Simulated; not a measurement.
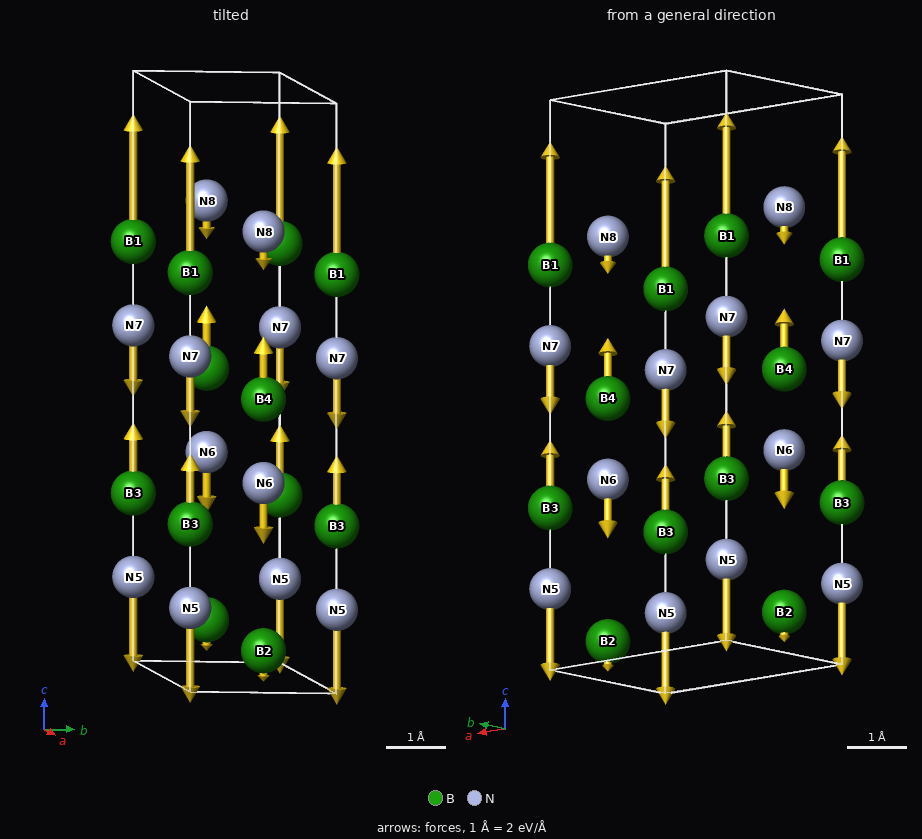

The image is a spheres-only drawing of a crystal, viewed slightly off an axis and from a general direction. One simulation cell is framed, with atoms on its boundary repeated. The arrows are the computed forces on the atoms.

System: BN. Level of theory and settings: DFT PBE+D3(BJ), scalar-relativistic, plane waves, PAW, 420 eV cutoff, a 7×9×3 k-point grid, Gaussian smearing of 0.05 eV, no spin polarisation.

Are the atoms in equilibrium?

Answer. No. The atoms still feel forces of up to about 3.7 eV/Å, far above a usual threshold of 0.01 to 0.03 eV/Å.

Which atom is pushed hardest?

Answer. B1, about 3.7 eV/Å.

Starting structure: a structure listed in the Materials Project. The cell was then strained or its atoms displaced on purpose. A calculation with the program used it as input.

Cost: the PBE+D3(BJ) single point behind this (8 atoms in its input) took 4.4 s of wall time on 2 threads of Intel Xeon 6975P-C (Granite Rapids), with a peak memory of 0.41 GiB. The host was shared with other jobs. The program was a development build.
